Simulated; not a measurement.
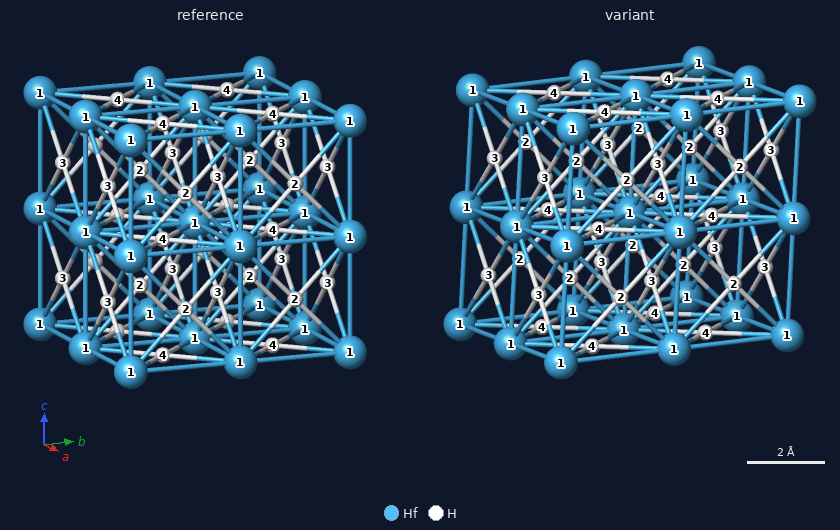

Left: a symmetric starting cell of HfH$_{3}$. Right: the same structure after one change, at the same scale. The picture is a ball-and-stick view of the cell of the calculation, repeated 2 × 2 × 2 with one cell outlined, seen slightly off an axis.

Level of theory: DFT PBEsol, scalar-relativistic, plane waves, PAW. Set-up: plane-wave cutoff 420 eV; k-point mesh 12 × 12 × 12; occupations gaussian; smearing width 0.1 eV; no spin polarisation.

### Which change leads from the left to the right?

The cell is strained by +9.5 % along [1 1 1] and −2.5 % across it (volume +4.2 %), the atoms keeping their fractional coordinates. No relaxation follows. The starting cell wasn't computed here and needn't be at equilibrium, so the pressure needn't be due to the change alone.

### And its effect?

Some distances before and after: H–Hf 2.181 → 2.127 to 2.305 Å, Hf–Hf 3.085 → 3.137 Å. The space group (tolerance 0.01 Å) goes from Pm-3m (No. 221) to R-3m (No. 166). The pressure is −8.3 GPa (not all of it need come from the change, since the unchanged cell can be under pressure at this level too). The principal stresses (compression positive) are −17.1 GPa along [1 1 1] and −3.8 GPa across it. All forces vanish by symmetry.

Time and hardware: the PBEsol single point behind this (4 atoms in its input) took 14 s (wall time) on one thread (processor not recorded). The command was `dft run input.yaml --threads 1 --pin off --max-ram 1331MiB --backend cpu --events-out ev --progress --plain --runs-dir out`. The program was a development build.
